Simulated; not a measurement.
Geometry relaxation, with input and output: W

- system: W (Im-3m, 1 atom in the cell)
- method: DFT PBEsol, scalar-relativistic, plane waves, PAW, no spin polarisation

The structure derives from an entry of the Crystallography Open Database. Figures and captions count atoms from 1; the log counts them from 0 in places.

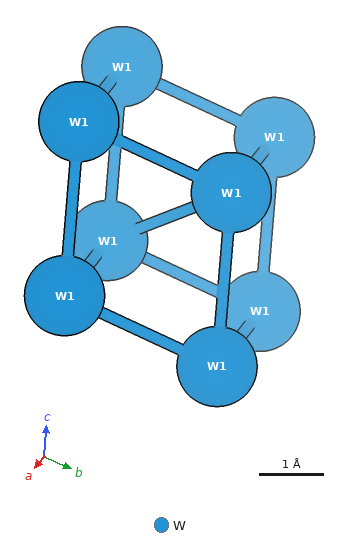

The input geometry (ball-and-stick view of the cell of the calculation, seen slightly off an axis; atoms are numbered from 1 in the order of the input).

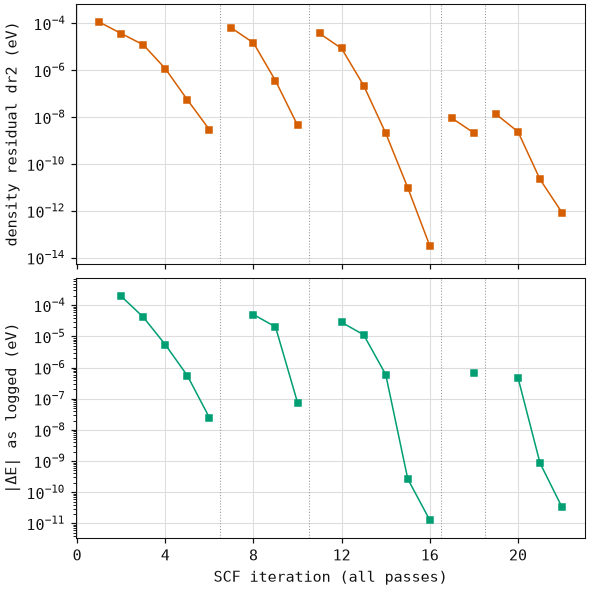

Convergence of the self-consistent field: density residual dr2 and size of the energy change against the SCF iteration. The dotted lines part the SCF passes of the relaxation: geometry steps, rejected trials and re-solves on a re-selected basis. The 5 passes take 2 to 6 iterations each, 22 in all.

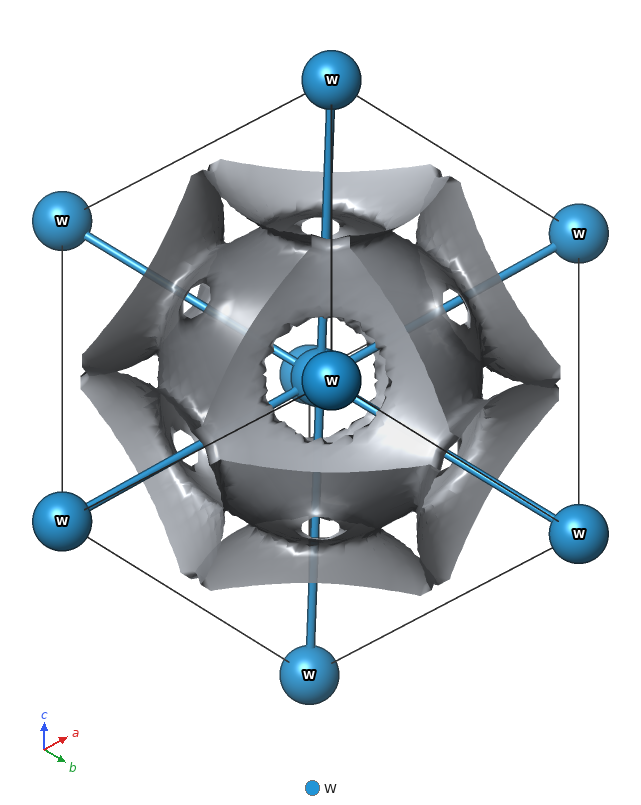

Isosurface of the electron localisation function at 0.4 (grey), seen at an oblique angle. Only the valence region is drawn (cores and ρ < 0.01 e/Å³ removed). Sticks mark near contacts. The outline is the cell set on symmetry axes. Profiles from the grid: W–W (2.73 Å): the ELF is about 0.35 at the midpoint (metallic bonding. The plotted fields are those of the smooth pseudo-waves, so they aren't physical inside the PAW spheres.

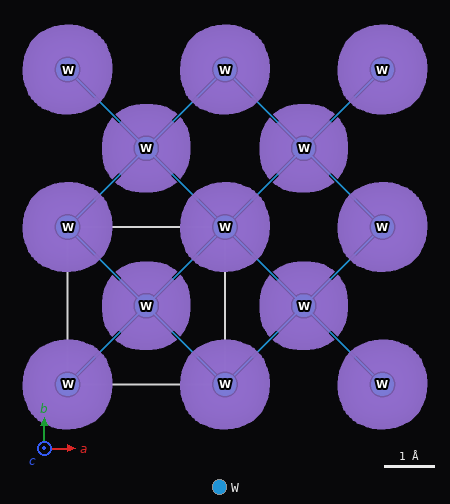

Isosurface of the valence pseudo-density at 1 e/Å³ (purple), seen along the c axis. Sticks mark near contacts. The outline is the cell set on symmetry axes. At this value the density breaks into separate islands; it holds about 65 % of the electrons treated as valence (semicore included). It is pinched off along the W–W (2.73 Å) contacts. On the grid the lowest density along these lines, outside the cores, is 0.42 e/Å³ (W–W, 2.73 Å).

The input and output of the run follow.

Input file
```yaml
crystal:
  lattice:
    - [-1.582345, 1.582345, 1.582345]
    - [1.582345, -1.582345, 1.582345]
    - [1.582345, 1.582345, -1.582345]
  atoms:
    - { symbol: W, position: [0.0, 0.0, 0.0] }
basis:
  ecutwfc: 420
kpoints:
  mp_grid: { grid: [18, 18, 18] }
hamiltonian:
  xc: pbesol
scf:
  occupations: { method: gaussian, width: 0.1 }
output:
  forces: true
  stress: true
  eigenvalues: true
  write_density: true
  write_potential: true
  elf: true
  volumetric_format: npy
relax:
  adjacent_minimum: "off"
  f_tol: 0.005
  max_steps: 80
  cell: { stress_tol: 0.05 }
```

Run as:
```bash
dft run input.yaml --threads 1 --pin off --max-ram 2560MiB --backend cpu --events-out ev --progress --plain --runs-dir out
```

The program's output
```
Engine: dft, aarch64-unknown-linux-gnu
Pseudopotentials: kind: paw
Pseudopotential: W, paw, valence charge 14, recommended cutoff 420 eV (normal), W.paw
Functional definition: PBEsol
  exchange = pbesol_x
  correlation = pbesol_c
Crystal: 1 atoms, lattice volume = 15.848 Å³
Basis set: ecut = 420 eV, 321 PW (Γ), exchange–correlation on 40×40×40 points (8 copies of the dense FFT grid, shifted against one another)
Bands: 11, of which v1, the nominal top of the filled ones, is band 7 counted from 1 (6 counted from 0)
Symmetry: 48 space group operations
Space group: Im-3m (ITA 229), of the structure as read, at distance tolerance 2.5e-5 Å
k-points: 195 of 5832
Non-local potential: W, projectors of the file, l = 0: 3, l = 1: 2, l = 2: 2, l = 3: 1
PAW form: soft (Blöchl's): semilocal exchange-correlation on the pseudo side does not see the compensation charge
PAW frozen core: W, regenerated for the run's functional, and the local potential with it (the file was generated under x = pbe(κ = 0.804, μ = 0.2195149727645171), c = pbe(β = 0.06672455060314922))
PAW one-centre angular grid: W, 590 points (default); XC on 64 Gauss nodes
Initial density: superposition of atomic densities (neutral atoms: chi_scale 0, normalization atom), corrected by the library's trained network
Initial wavefunctions: pseudopotential atomic-orbital guess
Functional: x = pbesol(κ = 0.804, μ = 0.12345679012345678), c = pbesol(β = 0.046)
SCF iter   1: F=—  HF=-10256.561219 eV  |F-HF|=—  |Δ(HF+E_count)|=         —  Δρ=1.91e-3  dr2=1.15e-4  ethr=1.77e-3  ⟨swp⟩=5.0  Hψ=11293  notcnv=0
preconditioner: auto → none  [metal: Δε(μ)=0.014 eV  Ē_g=9.058 eV  σ=0.100 eV  W_gap=0.08  n_scr=0 (ndim 8)  ℏωp=22.8 eV  f_vac=0.000  D(μ)=0.69/eV (n_scr^D=12)]
SCF iter   2: F=—  HF=-10256.561024 eV  |F-HF|=—  |Δ(HF+E_count)|=   1.96e-4  Δρ=1.01e-3  dr2=3.70e-5  ethr=8.20e-7  ⟨swp⟩=2.1  Hψ=4825  notcnv=0
SCF iter   3: F=—  HF=-10256.561066 eV  |F-HF|=—  |Δ(HF+E_count)|=   4.20e-5  Δρ=2.95e-4  dr2=1.23e-5  ethr=2.64e-7  ⟨swp⟩=2.0  Hψ=3266  notcnv=0
SCF iter   4: F=—  HF=-10256.561060 eV  |F-HF|=—  |Δ(HF+E_count)|=   5.48e-6  Δρ=9.41e-5  dr2=1.18e-6  ethr=8.81e-8  ⟨swp⟩=2.9  Hψ=3381  notcnv=0
iter 5 did not close the SCF: its close was put off for the readings that it lacked (scf_convergence_deferred on its scf_iter line)
SCF iter   5: F=-10256.561059 eV  HF=-10256.561060 eV  |F-HF|=4.65e-8  |Δ(HF+E_count)|=   5.56e-7  Δρ=2.18e-5  dr2=5.53e-8  ethr=8.46e-9  ⟨swp⟩=2.5  Hψ=3337  notcnv=0
SCF iter   6: F=-10256.561060 eV  HF=-10256.561060 eV  |F-HF|=2.48e-9  |Δ(HF+E_count)|=   2.49e-8  Δρ=5.01e-6  dr2=2.94e-9  ethr=3.95e-10  ⟨swp⟩=5.7  Hψ=11528  notcnv=0
SCF 1 converged in 6 iterations: F = -10256.561060 eV  dr2 = 2.94e-9
  greatest PAW one-centre occupation: 1.000 electrons in one spin orbital (limit 2), on the W atom at site 0 (counted from 0), in its partial waves of l = 0
relax step   1: F+E_penalty+E_count = -10256.56105950 eV  Δ(F+E_penalty+E_count) = +0.000e0 eV  max|allowed force component| = 0.000e0 eV/Å  Δτ_max = 0.0000 Å  P = -3.140 GPa  Ω = 15.848 Å³  (6 SCF iters, dr2 threshold 1.00e-7 eV, accepted)
Crystal: 1 atoms, lattice volume = 15.268 Å³
Initial density: handed on by an earlier stage of this run
Initial wavefunctions: those handed on with the density
iter 1 solved again at ethr=4.22e-7 eV; its pass at ethr=3.10e-3 eV (dr2=5.90e-5 eV) is discarded
SCF iter   1: F=—  HF=-10256.550454 eV  |F-HF|=—  |Δ(HF+E_count)|=         —  Δρ=1.33e-3  dr2=6.39e-5  ethr=4.22e-7  ⟨swp⟩=2.2  Hψ=16161  notcnv=0
preconditioner: auto → none  [metal: Δε(μ)=0.019 eV  Ē_g=9.416 eV  σ=0.100 eV  W_gap=0.11  n_scr=0 (ndim 8)  ℏωp=23.3 eV  f_vac=0.000  D(μ)=0.69/eV (n_scr^D=12)]
SCF iter   2: F=—  HF=-10256.550504 eV  |F-HF|=—  |Δ(HF+E_count)|=   5.07e-5  Δρ=6.56e-4  dr2=1.48e-5  ethr=4.22e-7  ⟨swp⟩=1.8  Hψ=2307  notcnv=0
SCF iter   3: F=—  HF=-10256.550525 eV  |F-HF|=—  |Δ(HF+E_count)|=   2.03e-5  Δρ=6.23e-5  dr2=3.58e-7  ethr=1.06e-7  ⟨swp⟩=2.0  Hψ=2340  notcnv=0
SCF iter   4: F=-10256.550524 eV  HF=-10256.550524 eV  |F-HF|=1.32e-9  |Δ(HF+E_count)|=   7.54e-8  Δρ=1.11e-5  dr2=4.51e-9  ethr=7.14e-10  ⟨swp⟩=9.5  Hψ=15084  notcnv=0
SCF 2 converged in 4 iterations: F = -10256.550524 eV  dr2 = 4.51e-9
relax step   2: F+E_penalty+E_count = -10256.55052448 eV  Δ(F+E_penalty+E_count) = +1.054e-2 eV  max|allowed force component| = 0.000e0 eV/Å  Δτ_max = 0.0000 Å  P = +9.491 GPa  Ω = 15.268 Å³  energy of the carried Pulay correction = +2.262e-4 eV  (4 SCF iters, dr2 threshold 1.00e-7 eV, rejected (line search))
Crystal: 1 atoms, lattice volume = 15.699 Å³
iter 1 solved again at ethr=4.35e-7 eV; its pass at ethr=3.10e-3 eV (dr2=6.09e-5 eV) is discarded
SCF iter   1: F=—  HF=-10256.562604 eV  |F-HF|=—  |Δ(HF+E_count)|=         —  Δρ=9.87e-4  dr2=3.74e-5  ethr=4.35e-7  ⟨swp⟩=2.2  Hψ=15381  notcnv=0
preconditioner: auto → none  [metal: Δε(μ)=0.015 eV  Ē_g=9.149 eV  σ=0.100 eV  W_gap=0.08  n_scr=0 (ndim 8)  ℏωp=23.0 eV  f_vac=0.000  D(μ)=0.69/eV (n_scr^D=0)]
SCF iter   2: F=—  HF=-10256.562633 eV  |F-HF|=—  |Δ(HF+E_count)|=   2.85e-5  Δρ=4.87e-4  dr2=8.50e-6  ethr=2.67e-7  ⟨swp⟩=1.6  Hψ=2290  notcnv=0
SCF iter   3: F=—  HF=-10256.562644 eV  |F-HF|=—  |Δ(HF+E_count)|=   1.13e-5  Δρ=4.90e-5  dr2=2.23e-7  ethr=6.07e-8  ⟨swp⟩=2.0  Hψ=2340  notcnv=0
SCF iter   4: F=—  HF=-10256.562643 eV  |F-HF|=—  |Δ(HF+E_count)|=   6.00e-7  Δρ=7.35e-6  dr2=2.07e-9  ethr=1.59e-9  ⟨swp⟩=2.0  Hψ=3235  notcnv=0
SCF iter   5: F=—  HF=-10256.562643 eV  |F-HF|=—  |Δ(HF+E_count)|=  2.67e-10  Δρ=4.55e-7  dr2=9.73e-12  ethr=1.00e-12  ⟨swp⟩=4.8  Hψ=10164  notcnv=0
SCF iter   6: F=-10256.562643 eV  HF=-10256.562643 eV  |F-HF|=5.46e-12  |Δ(HF+E_count)|=  1.27e-11  Δρ=1.97e-8  dr2=3.20e-14  ethr=1.00e-12  ⟨swp⟩=5.0  Hψ=7574  notcnv=0
SCF 3 converged in 6 iterations: F = -10256.562643 eV  dr2 = 3.20e-14
relax step   3: F+E_penalty+E_count = -10256.56264330 eV  Δ(F+E_penalty+E_count) = -1.584e-3 eV  max|allowed force component| = 0.000e0 eV/Å  Δτ_max = 0.0000 Å  P = -0.138 GPa  Ω = 15.699 Å³  energy of the carried Pulay correction = +5.702e-5 eV  (6 SCF iters, accepted)
Crystal: 1 atoms, lattice volume = 15.693 Å³
iter 1 solved again at ethr=2.10e-10 eV; its pass at ethr=3.10e-3 eV (dr2=2.94e-8 eV) is discarded
SCF iter   1: F=—  HF=-10256.562649 eV  |F-HF|=—  |Δ(HF+E_count)|=         —  Δρ=1.54e-5  dr2=9.05e-9  ethr=2.10e-10  ⟨swp⟩=2.2  Hψ=14242  notcnv=0
preconditioner: auto → none  [metal: Δε(μ)=0.015 eV  Ē_g=9.152 eV  σ=0.100 eV  W_gap=0.08  n_scr=0 (ndim 8)  ℏωp=23.0 eV  f_vac=0.000  D(μ)=0.69/eV (n_scr^D=0)]
SCF iter   2: F=-10256.562649 eV  HF=-10256.562649 eV  |F-HF|=2.55e-9  |Δ(HF+E_count)|=   6.87e-7  Δρ=7.62e-6  dr2=2.13e-9  ethr=6.47e-11  ⟨swp⟩=6.5  Hψ=9179  notcnv=0
SCF 4 converged in 2 iterations: F = -10256.562649 eV  dr2 = 2.13e-9
relax step   4: F+E_penalty+E_count = -10256.56264877 eV  Δ(F+E_penalty+E_count) = -5.475e-6 eV  max|allowed force component| = 0.000e0 eV/Å  Δτ_max = 0.0000 Å  P = +0.002 GPa  Ω = 15.693 Å³  energy of the carried Pulay correction = +5.963e-5 eV  (2 SCF iters, dr2 threshold 4.77e-8 eV, accepted)
Initial wavefunctions: pseudopotential atomic-orbital guess (no wavefunctions were taken with the density)
iter 1 solved again at ethr=4.51e-8 eV; its pass at ethr=3.10e-3 eV (dr2=6.31e-6 eV) is discarded
SCF iter   1: F=—  HF=-10256.562587 eV  |F-HF|=—  |Δ(HF+E_count)|=         —  Δρ=2.20e-5  dr2=1.34e-8  ethr=4.51e-8  ⟨swp⟩=3.0  Hψ=17442  notcnv=0
SCF iter   2: F=—  HF=-10256.562587 eV  |F-HF|=—  |Δ(HF+E_count)|=   4.76e-7  Δρ=1.01e-5  dr2=2.39e-9  ethr=9.55e-11  ⟨swp⟩=2.4  Hψ=3472  notcnv=0
SCF iter   3: F=—  HF=-10256.562587 eV  |F-HF|=—  |Δ(HF+E_count)|=  8.60e-10  Δρ=8.89e-7  dr2=2.21e-11  ethr=1.71e-11  ⟨swp⟩=3.0  Hψ=3483  notcnv=0
SCF iter   4: F=-10256.562587 eV  HF=-10256.562587 eV  |F-HF|=1.82e-12  |Δ(HF+E_count)|=  3.27e-11  Δρ=1.57e-7  dr2=8.36e-13  ethr=1.00e-12  ⟨swp⟩=5.9  Hψ=8822  notcnv=0
SCF 5 converged in 4 iterations: F = -10256.562587 eV  dr2 = 8.36e-13
relax step   5: F+E_penalty+E_count = -10256.56258746 eV  Δ(F+E_penalty+E_count) = +6.131e-5 eV  max|allowed force component| = 0.000e0 eV/Å  Δτ_max = 0.0000 Å  P = +0.002 GPa  Ω = 15.693 Å³  stress off target by 2.50e-3 GPa  SCF on the basis re-selected at this cell (its energy is not comparable with the rows above)  (4 SCF iters)
basis re-selected at this cell: Δ(F+E_penalty+E_count) = +6.131e-5 eV, ΔP = +0.000 GPa vs the last step (what re-selecting the basis moved, of the pressure what is left beyond the Pulay correction that the steps carried, after the strain that the cell walked since its last selection, with what the two solves' SCF thresholds leave and, on support functions, any second-order correction that the steps lacked; it is no measure of the basis error at this ecutwfc). This SCF's stress stands 2.50e-3 GPa from its target on what of the cell is left free (relax.cell.stress_tol is 5.00e-2 GPa) and its largest allowed force component is 0.00e0 eV/Å (relax.f_tol is 5.00e-3 eV/Å): within both
SCF converged after 4 iterations
Free energy (F): -10256.562587 eV
Harris-Foulkes:  -10256.562587 eV  (|F-HF|=1.82e-12)
Internal energy: -10256.559161 eV  (E = F + TS)
E sigma→0 (E₀):  -10256.560874 eV
Entropy (-TS):   -0.003426 eV (-3.426 meV/atom)
Fermi energy:    22.700114 eV
--- Per-component energies (eV) ---
  E_band       = -80.042719
  E_kinetic    = 450.741004
  E_local      = -594.148040  (includes V_loc(G=0)·N_el)
  E_nonlocal   = 3.033044
  E_hartree    = 213.195029
  E_xc         = -265.432484
  E_vxc        = -238.907838  (∫ρ·V_xc dr)
  E_paw        = -8436.080028  (= ΣΔE_a)
  E_vpaw       = -127.150899  (= ΣTr[D̂ρ^β])
  E_aug_tail   = -0.000058  (compensation charges beyond the density's cutoff)
  E_ewald      = -1628.089420
  E_core_change = 0.221792  (= ΣΔE_core)
  E_smearing   = -0.003426  (= −TS)
  E_closure    = 0.000000  (closes the sum)
  Σ components = -10256.562587   (vs F -10256.562587, Δ=0.00e0)
--- Forces (eV/Å), atoms counted from 1 ---
  atom   1  W     -0.00000000    -0.00000000     0.00000000
  max |Σ_I F_I| component: 1.03e-32 eV/Å
--- Stress (GPa, compression-positive) ---
        0.002496      -0.000000      -0.000000
       -0.000000       0.002496      -0.000000
        0.000000       0.000000       0.002496
  P = ⅓ Tr σ = 0.0025 GPa (0.025 kbar)
--- Band table (eV; the first three rows and the last of 195) ---
  k-point 0: bands = ["-51.3596", "-14.9345", "-14.9345", "-14.9345", "13.0100", "21.4475", "21.4475", "21.4475", "24.9562", "24.9562", "37.2530"]
  k-point 1: bands = ["-51.3554", "-14.9784", "-14.9481", "-14.9347", "13.1622", "21.3549", "21.4277", "21.5948", "24.8058", "24.9576", "37.3832"]
  k-point 2: bands = ["-51.3432", "-15.1034", "-14.9872", "-14.9354", "13.6015", "21.0989", "21.3403", "22.0318", "24.4849", "24.9691", "37.7118"]
  k-point 194: bands = ["-51.1127", "-15.8713", "-15.8713", "-15.8713", "16.7720", "16.7720", "27.9508", "27.9508", "27.9508", "31.0385", "31.0385"]
--- Relaxed structure (4 steps of the walk, 3 accepted, 1 SCFs on fresh bases) ---
  F+E_penalty+E_count = -10256.56258746 eV   max|allowed force component| = 0.000e0 eV/Å   (the final SCF, on the basis selected at the relaxed cell)
  cell:  # Å, volume = 15.6927 Å³
    - [-1.577173754088628, 1.577173754088628, 1.577173754088628]
    - [1.577173754088628, -1.577173754088628, 1.577173754088628]
    - [1.577173754088628, 1.577173754088628, -1.577173754088628]
  atoms:
    - { symbol: W, position: [0.0, 0.0, 0.0] }
```

Trajectory as extended XYZ (Å, eV, eV/Å), 5 frames, from step=1 to step=5
```
1
Lattice="-1.5823 1.5823 1.5823 1.5823 -1.5823 1.5823 1.5823 1.5823 -1.5823" Properties=species:S:1:pos:R:3:forces:R:3 step=1 energy=-10256.56106 pressure_GPa=-3.14
W     0.0000    0.0000    0.0000    0.0000   0.0000   0.0000
1
Lattice="-1.5628 1.5628 1.5628 1.5628 -1.5628 1.5628 1.5628 1.5628 -1.5628" Properties=species:S:1:pos:R:3:forces:R:3 step=2 energy=-10256.55052 pressure_GPa=9.49 accepted=F
W     0.0000    0.0000    0.0000    0.0000   0.0000   0.0000
1
Lattice="-1.5774 1.5774 1.5774 1.5774 -1.5774 1.5774 1.5774 1.5774 -1.5774" Properties=species:S:1:pos:R:3:forces:R:3 step=3 energy=-10256.56264 pressure_GPa=-0.14
W     0.0000    0.0000    0.0000    0.0000   0.0000   0.0000
1
Lattice="-1.5772 1.5772 1.5772 1.5772 -1.5772 1.5772 1.5772 1.5772 -1.5772" Properties=species:S:1:pos:R:3:forces:R:3 step=4 energy=-10256.56265 pressure_GPa=0.00
W     0.0000    0.0000    0.0000    0.0000   0.0000   0.0000
1
Lattice="-1.5772 1.5772 1.5772 1.5772 -1.5772 1.5772 1.5772 1.5772 -1.5772" Properties=species:S:1:pos:R:3:forces:R:3 step=5 energy=-10256.56259 pressure_GPa=0.00
W     0.0000    0.0000    0.0000    0.0000   0.0000   0.0000
```

Results in brief

```json
{"quantity": "outcome", "value": "converged"}
{"quantity": "space group (tolerance 0.01 Å)", "value": "Im-3m (229)"}
{"quantity": "electrons treated", "value": "14"}
{"quantity": "free energy", "value": "−10256.5626 eV"}
{"quantity": "Fermi energy", "value": "22.700 eV"}
{"quantity": "gap on the k-point mesh", "value": "none (metallic)"}
{"quantity": "pressure", "value": "0.00 GPa"}
{"quantity": "final volume", "value": "15.69 Å³"}
{"quantity": "largest force (length of the vector) at the end", "value": "under 0.001 eV/Å"}
{"quantity": "final cell", "value": "a = 2.732 Å, b = 2.732 Å, c = 2.732 Å, α = 109.47°, β = 109.47°, γ = 109.47°"}
{"quantity": "hardware", "value": "1 thread of Arm Neoverse V1, 24 GiB of memory available, shared host"}
{"quantity": "wall time", "value": "13 s"}
{"quantity": "peak memory", "value": "0.31 GiB"}
```

Notes

Spin–orbit coupling is left out, which matters for W.
